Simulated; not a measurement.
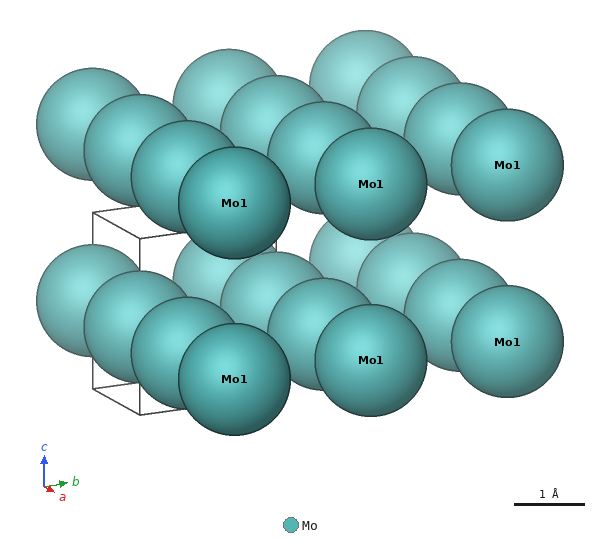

Reference structure: a symmetric starting cell of Mo. The picture is a spheres-only view of the cell of the calculation, repeated 3 × 2 × 2 with one cell outlined, seen slightly off an axis.

Level of theory: DFT PBE, scalar-relativistic, plane waves, PAW. (plane-wave cutoff 420 eV; k-point mesh 18 × 18 × 16; occupations gaussian; smearing width 0.1 eV; no spin polarisation)

Now this is done to it. The cell is strained by −4.7 % along c and −3.2 % across it (volume −10.8 %), the atoms keeping their fractional coordinates. No relaxation follows. The starting cell wasn't computed here and needn't be at equilibrium, so the pressure needn't be due to the change alone.

Q: What does the calculation give for the changed structure?

A: Near-neighbour distances before and after: Mo–Mo 2.555 → 2.434 Å, Mo–Mo 2.736 → 2.647 Å. The space group stays P6/mmm (No. 191). The pressure is 34.7 GPa (not all of it need come from the change, since the unchanged cell can be under pressure at this level too). The principal stresses (compression positive) are 32.0 GPa along c and 36.1 GPa across it. All forces vanish by symmetry.

The changed structure in the same view:

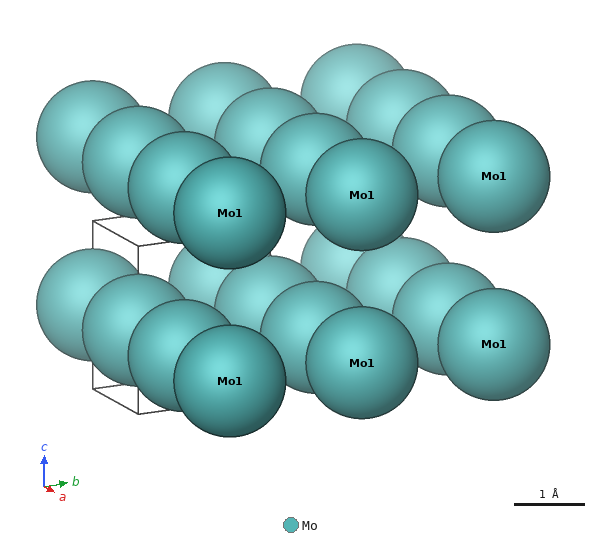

The PBE single point behind this took 8.9 s (wall time) on one thread (processor not recorded). Command: `dft run input.yaml --threads 1 --pin off --max-ram 1331MiB --backend cpu --events-out ev --progress --plain --runs-dir out`. The program was a development build.
